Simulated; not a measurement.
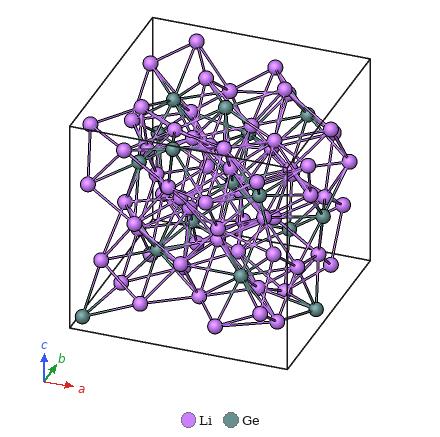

Li15Ge4, space group I-43d (No. 220), a = 10.688 Å, b = 10.688 Å, c = 10.688 Å, α = 90.00°, β = 90.00°, γ = 90.00°

| site | Wyckoff | x | y | z |
| --- | --- | --- | --- | --- |
| Li1 | 48e | 0.0371 | 0.1225 | 0.6539 |
| Li2 | 12b | 0.2500 | 0.1250 | 0.5000 |
| Ge | 16c | 0.2077 | 0.7077 | 0.7923 |

Source: coordinates from a relaxation with DFT PBE, scalar-relativistic, plane waves, PAW.

### How is the cell volume shared among the sites in a plain Voronoi partition?

```csv
site,faces above 1 % of the sphere,volume (Å³),solid angle by neighbour (%)
Li1,13,16.51,Li 73 Ge 27
Li2,12,15.85,Li 73 Ge 27
Ge,12,14.89,Li 100
```

Weighted by multiplicity the volumes add up to the cell volume, 1220.8 Å³.

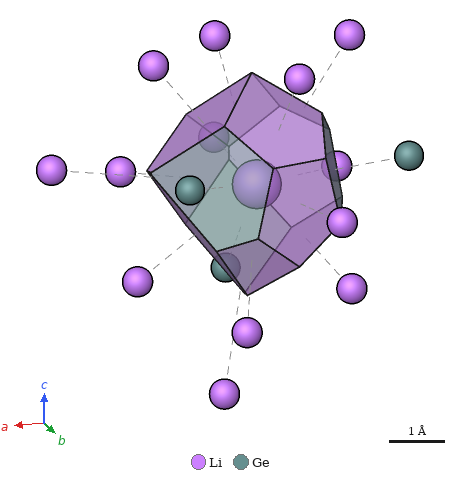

The computed Voronoi cell of Li1, with the neighbours that bound it.

The PBE cell relaxation behind this (38 atoms in its input) needed 15 min (wall time) on one thread of Arm Neoverse V1, with a peak memory of 1.5 GiB. The host was shared with other jobs. The program was a development build.
